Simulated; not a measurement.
Consider YCl.

Space group R-3m.

```
CELL_PARAMETERS angstrom
3.75230 0.00000 0.00000
-1.87615 3.24959 0.00000
0.00000 0.00000 27.52500
ATOMIC_POSITIONS crystal
Y 0.00000 0.00000 0.21683
Y 0.66667 0.33333 0.55016
Y 0.33333 0.66667 0.88350
Y 0.66667 0.33333 0.11650
Y 0.33333 0.66667 0.44984
Y 0.00000 0.00000 0.78317
Cl 0.33333 0.66667 0.05497
Cl 0.00000 0.00000 0.38830
Cl 0.66667 0.33333 0.72163
Cl 0.33333 0.66667 0.27837
Cl 0.00000 0.00000 0.61170
Cl 0.66667 0.33333 0.94503
```

Theory: DFT PBE, scalar-relativistic, plane waves, PAW.

Q: What makes up the frontier states of this crystal?

A: The calculation finds no gap at the Fermi level (semilocal functionals can close small gaps). The states at the Fermi level: Y 4d (85 %) by Löwdin projection on a minimal orbital set; in space Y about 85 % and Cl about 15 %.

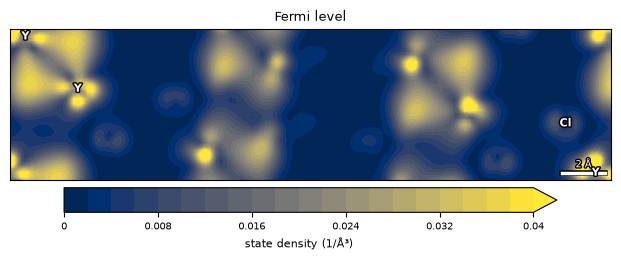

Computed densities of these states (window −0.25 to +0.25 eV about the Fermi level) on the (111) plane of the conventional cell.

In a PAW calculation such maps are meaningful between the atoms, not at the nuclei.

Cost of the run: 15 s on 1 thread of Arm Neoverse V2 (shared host), peak memory 0.7 GiB.
